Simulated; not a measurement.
A series of calculations on CaGe2Pd2

## 1. Relaxation

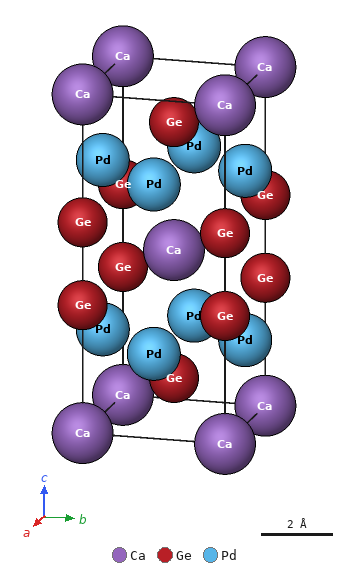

This is the input geometry for a relaxation of solid CaGe2Pd2 (set up in I4/mmm). The picture is a spheres-only view of the conventional cell (2 times the calculation's cell), seen slightly off an axis. Lengths and directions refer to the drawn axes.

Case: volume × 0.94, shape and atoms relaxed.

The calculation used DFT r2SCAN, scalar-relativistic, plane waves, PAW.

Input file:
```yaml
crystal:
  lattice:
    - [-2.1015053276, 2.1015053276, 4.9899575663]
    - [2.1015053276, -2.1015053276, 4.9899575663]
    - [2.1015053276, 2.1015053276, -4.9899575663]
  atoms:
    - { symbol: Ca, position: [0.0, 0.0, 0.0] }
    - { symbol: Ge, position: [0.3777569538, 0.3777569538, 0.0] }
    - { symbol: Ge, position: [0.6222430462, 0.6222430462, 0.0] }
    - { symbol: Pd, position: [0.75, 0.25, 0.5] }
    - { symbol: Pd, position: [0.25, 0.75, 0.5] }
basis:
  ecutwfc: 500
kpoints:
  mp_grid: { grid: [12, 12, 12] }
hamiltonian:
  xc: r2scan
scf:
  occupations: { method: gaussian, width: 0.1 }
output:
  forces: true
  stress: true
  eigenvalues: true
relax:
  adjacent_minimum: "off"
  f_tol: 0.01
  max_steps: 30
  cell: { stress_tol: 0.1, fix: [volume] }
```

Run as
```bash
dft run input.yaml --threads 2 --pin off --max-ram 5120MiB --backend cpu --events-out ev --progress --plain --runs-dir out
```

Q: What does the optimiser find from here?

A: Over 2 accepted moves (3 points after the start) the energy falls by 0.7 meV per atom. Largest force component: 0.2 eV/Å at the start, 0.0052 eV/Å at the end. The pressure goes from 7.24 to 6.82 GPa. The SCF was repeated once at an unchanged geometry on a basis and grid sized afresh for the cell, which shifted the energy by less than 0.05 meV per atom at most. The largest moves relative to the cell, 0.018 Å, are those of Ge2 and Ge3. Ge2 goes along +c. Ca and Pd stay in place. The drawn cell changes at constant volume: a = b 4.203 → 4.188 Å (−0.4 %), c 9.980 → 10.052 Å (+0.7 %). Some distances before and after: Ca1–Ge2 3.770 → 3.815 Å, Ge2–Ge3 2.440 → 2.421 Å, Ca1–Ge2 (another image) 3.213 → 3.199 Å, Ca1–Pd4 3.262 → 3.271 Å. The space group stays I4/mmm (No. 139).

## 2. Relaxation

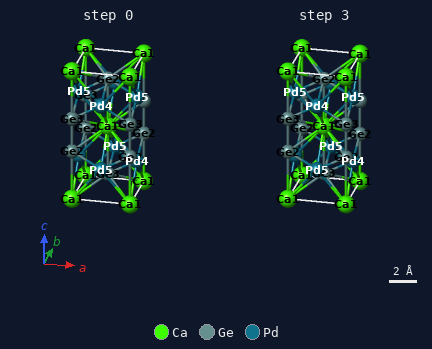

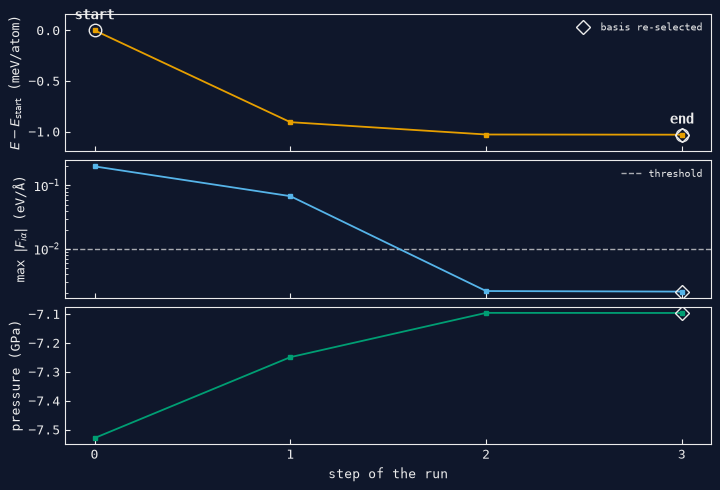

First and last geometry of a relaxation of a crystal of CaGe2Pd2 (set up in I4/mmm), with the history of the run. Style: ball-and-stick. Shown: the conventional cell (2 times the calculation's cell), from a free direction. Lengths and directions refer to the drawn axes.

Case: volume × 1.10, shape and atoms relaxed.

Level of theory: DFT r2SCAN, scalar-relativistic, plane waves, PAW.

The input:
```yaml
crystal:
  lattice:
    - [-2.2266989802, 2.2266989802, 5.2011532976]
    - [2.2266989802, -2.2266989802, 5.2011532976]
    - [2.2266989802, 2.2266989802, -5.2011532976]
  atoms:
    - { symbol: Ca, position: [0.0, 0.0, 0.0] }
    - { symbol: Ge, position: [0.3727557537, 0.3727557537, 0.0] }
    - { symbol: Ge, position: [0.6272442463, 0.6272442463, 0.0] }
    - { symbol: Pd, position: [0.75, 0.25, 0.5] }
    - { symbol: Pd, position: [0.25, 0.75, 0.5] }
basis:
  ecutwfc: 500
kpoints:
  mp_grid: { grid: [12, 12, 12] }
hamiltonian:
  xc: r2scan
scf:
  occupations: { method: gaussian, width: 0.1 }
output:
  forces: true
  stress: true
  eigenvalues: true
relax:
  adjacent_minimum: "off"
  f_tol: 0.01
  max_steps: 30
  cell: { stress_tol: 0.1, fix: [volume] }
```

Command:
```bash
dft run input.yaml --threads 2 --pin off --max-ram 5120MiB --backend cpu --events-out ev --progress --plain --runs-dir out
```

### Read the history and describe the run.

It converged. The largest moves relative to the cell, 0.026 Å, are those of Ge2 and Ge3. Ge3 goes along +c. Ca and Pd stay in place. The drawn cell changes at constant volume: a = b 4.453 → 4.458 Å (+0.1 %), c 10.402 → 10.381 Å (−0.2 %). Near-neighbour distances that change, for instance: Ge2–Ge3 2.647 → 2.694 Å, Ca1–Ge2 3.878 → 3.843 Å, Ge2–Pd4 2.567 → 2.555 Å, Ca1–Ge2 (another image) 3.416 → 3.428 Å. The space group stays I4/mmm (No. 139). The energy falls by 1.0 meV per atom in 2 accepted moves (3 points after the start). Largest force component: 0.2 eV/Å at the start, 0.0021 eV/Å at the end. The pressure goes from −7.53 to −7.10 GPa. At 1 point the geometry stayed and the basis and grid were re-selected for the new cell (energy shift of less than 0.05 meV per atom at most each time). Cost: 5.5 min on 2 threads of AMD EPYC (Zen 3), on a shared host, peak memory 1.3 GiB.

## 3. A change

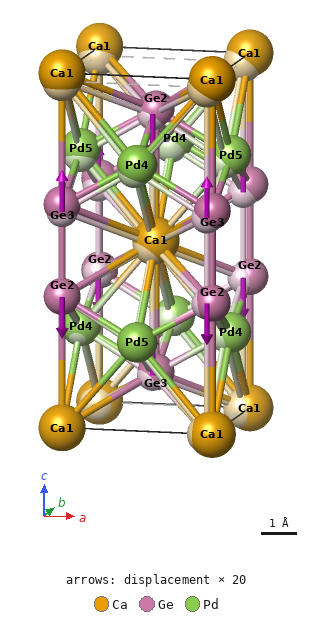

Crystalline CaGe₂Pd₂ (set up in I4/mmm), drawn pale, and a changed version of it, drawn solid. The purple arrows show how the atoms are displaced (without the part that the change of the cell carries along), magnified 20 times. A ball-and-stick model of the conventional cell (2 times the calculation's cell), seen slightly off an axis. Lengths and directions refer to the drawn axes.

Theory: DFT r2SCAN, scalar-relativistic, plane waves, PAW. Settings: plane-wave cutoff 500 eV; k-point mesh 12 × 12 × 12; occupations gaussian; smearing width 0.1 eV; no spin polarisation.

Describe the change and its computed effect.

The volume is changed by +10.0 %. The cell's shape and the atoms are relaxed at that volume. Energy change: +45.8 meV per atom. The pressure goes from 0.0 to −7.1 GPa. The volume changes by +10.0 %, with a = b 4.301 → 4.458 Å (+3.7 %), c 10.141 → 10.381 Å (+2.4 %). The largest moves relative to the cell, 0.061 Å, are those of Ge2 and Ge3. Ge3 goes along +c. Ca and Pd stay in place. Among the bonded contacts that change: Ge–Ge 2.513 → 2.694 Å, Ca–Ge 3.290 → 3.428 Å, Ca–Pd 3.324 → 3.421 Å, Ge–Pd 2.502 → 2.555 Å. The space group stays I4/mmm (No. 139).
